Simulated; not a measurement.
**BaTiO3: density, localisation and related maps**

```yaml
crystal:
  lattice:
    - [0.00000, 0.00000, 4.02891]
    - [4.02877, -4.02877, 0.00000]
    - [4.02877, 4.02877, 0.00000]
  atoms:
    - { symbol: Ba, position: [0.00000, 0.00000, 0.00042] }
    - { symbol: Ba, position: [0.00000, 0.50000, 0.50042] }
    - { symbol: Ti, position: [0.50000, 0.50000, 0.01539] }
    - { symbol: Ti, position: [0.50000, 0.00000, 0.51539] }
    - { symbol: O, position: [0.00000, 0.00000, 0.48770] }
    - { symbol: O, position: [0.00000, 0.50000, 0.98770] }
    - { symbol: O, position: [0.50000, 0.25636, 0.23134] }
    - { symbol: O, position: [0.50000, 0.75636, 0.73134] }
    - { symbol: O, position: [0.50000, 0.74364, 0.23134] }
    - { symbol: O, position: [0.50000, 0.24364, 0.73134] }
```

Space group Amm2; not relaxed (largest force 0.4 eV/Å); computed pressure about 3 GPa in this cell; computed without spin polarisation; Hubbard U of 4 eV on Ti d only; PAW files of the earlier set (soft_1).

All numbers below come from DFT PBE+U, scalar-relativistic, plane waves, PAW.

Core electrons are frozen (PAW), and the valence fields are smoothed inside the atomic spheres.

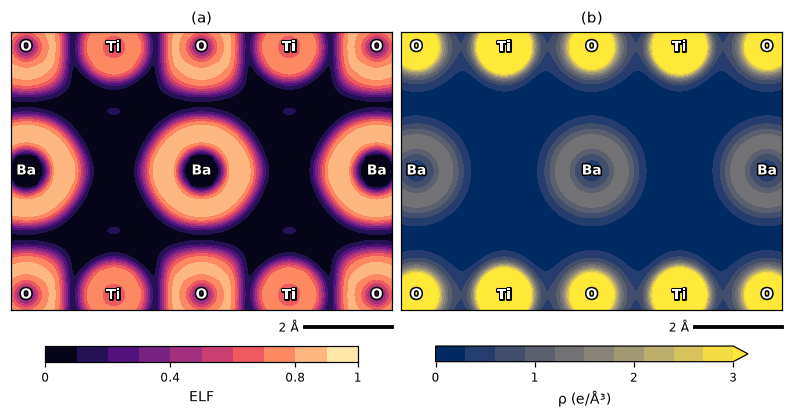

Figure 1. (a) ELF; (b) valence pseudo-density on the (001) plane of the conventional cell.

**Read the bonding off the picture.**

The section cuts through Ba, Ti and O sites. Ti–O (2.02 Å): ρ at the midpoint is about 0.61 e/Å³; the ELF peaks at about 0.80 in the valence shell of O, 0.6 Å from its nucleus, and is about 0.20 at the midpoint (no shared electron pair shows on this line). Ba–O (2.85 Å): ρ at the midpoint is about 0.19 e/Å³; the ELF is about 0.10 at the midpoint: an ionic contact with no shared pair. Between the atoms the lowest density in this plane is 0.04 e/Å³. The features right at Ba and Ti lie inside the PAW spheres, where the map follows smoothed inner orbitals and isn't to be read closely.

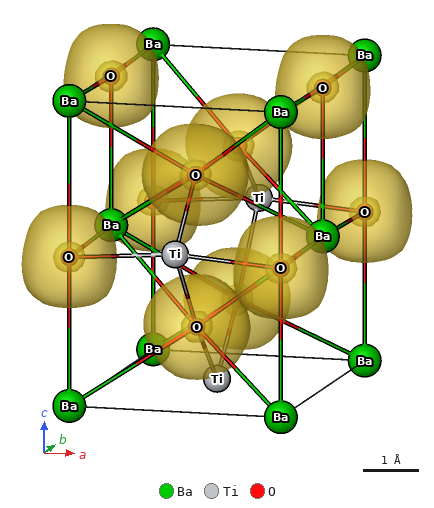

Figure 2. Isosurface of the ELF at 0.6 (yellow), seen slightly off an axis. Only the valence region is drawn (cores and ρ < 0.01 e/Å³ removed). Sticks mark near contacts.

**Describe the localisation domains.**

The ELF exceeds this value in six regions wrapped around O (the valence shell of each), counted in one cell of 10 atoms. Regions shared between cells count once.


Ti–O (1.85 Å): the ELF peaks at about 0.80 in the valence shell of O, 0.6 Å from its nucleus, and is about 0.25 at the midpoint (no localised pair shows between them). Ba–O (2.78 Å): the ELF is about 0.15 at the midpoint: a largely ionic contact.

**Does the calculation give a band gap?**

It is gapped, with a Kohn–Sham gap of 2.6 eV on the k-point mesh, an upper bound to the gap of this method.

A run of the PBE+U single point behind this (5 atoms in its input) took 11 s of wall time on 4 threads of Arm Neoverse V1, with a peak memory of 0.62 GiB. Command: `dft run input.yaml --threads 4 --pin off --max-ram 8192MiB --backend cpu --events-out ev --progress --plain --runs-dir out`. The host was shared, so the time is rough. The program was a development build.
